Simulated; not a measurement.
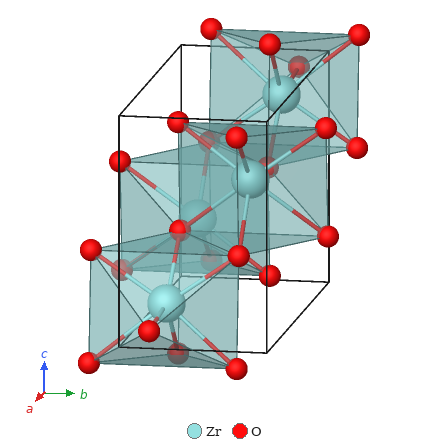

System: ZrO₂, space group Pnma (No. 62). The picture shows the cell.

Structure:
```yaml
crystal:
  lattice:
    - [7.64645, 0.00000, 0.00000]
    - [0.00000, 3.42463, 0.00000]
    - [0.00000, 0.00000, 5.39418]
  atoms:
    - { symbol: Zr, position: [0.83015, 0.25000, 0.14319] }
    - { symbol: Zr, position: [0.33015, 0.25000, 0.35681] }
    - { symbol: Zr, position: [0.66985, 0.75000, 0.64319] }
    - { symbol: Zr, position: [0.16985, 0.75000, 0.85681] }
    - { symbol: O, position: [0.10995, 0.25000, 0.10889] }
    - { symbol: O, position: [0.35724, 0.75000, 0.13058] }
    - { symbol: O, position: [0.85724, 0.75000, 0.36942] }
    - { symbol: O, position: [0.60995, 0.25000, 0.39111] }
    - { symbol: O, position: [0.39005, 0.75000, 0.60889] }
    - { symbol: O, position: [0.14276, 0.25000, 0.63058] }
    - { symbol: O, position: [0.64276, 0.25000, 0.86942] }
    - { symbol: O, position: [0.89005, 0.75000, 0.89111] }
```

Calculation: Born effective charges by linear response at the zone centre, in units of the proton charge, Cartesian axes of the given cell; DFT, PBEsol, plane waves, PAW. Level: PBEsol, no spin polarisation.

periodic directions 3; potentials PAW; wave cutoff 420 eV; k mesh 4×6×4.

Predict the mean Born effective charge of each atom. The cases: Zr 1; Zr 2; Zr 3; Zr 4; O 1; O 2; O 3; O 4; O 5; O 6; O 7; O 8.

Zr 1, Zr 2, Zr 3 and Zr 4 share the largest size, 5.08 e, and the charges add up to 0.00 e. O 2, O 3, O 6 and O 7 are equally anisotropic; for O 2: its diagonal components run from −2.94 to −1.61 e.

```csv
atom,mean Born effective charge (e),Born charge xx (e),Born charge zz (e)
Zr 1,5.08,4.756,5.130
Zr 2,5.08,4.756,5.130
Zr 3,5.08,4.756,5.130
Zr 4,5.08,4.756,5.130
O 1,-2.59,-3.149,-2.195
O 2,-2.49,-1.608,-2.936
O 3,-2.49,-1.608,-2.936
O 4,-2.59,-3.149,-2.195
O 5,-2.59,-3.149,-2.195
O 6,-2.49,-1.608,-2.936
O 7,-2.49,-1.608,-2.936
O 8,-2.59,-3.149,-2.195
```

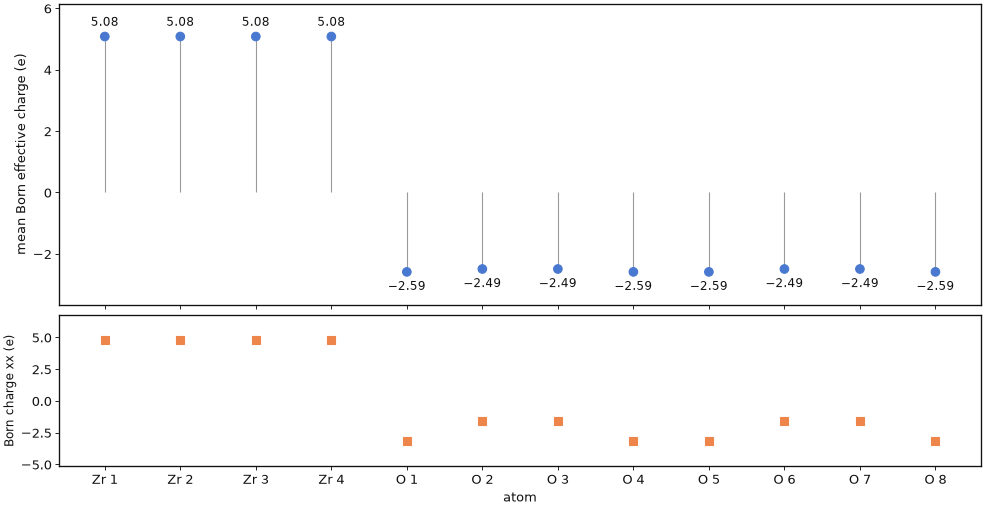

Note: empty bands loosely converged; reference bands not vouched for.

Run time: the PBEsol phonon run behind this took 38 s of wall time on one NVIDIA H100 GPU, with 2 threads of AMD EPYC 7R13 (Zen 3). The host was shared with other jobs. The program was a development build.
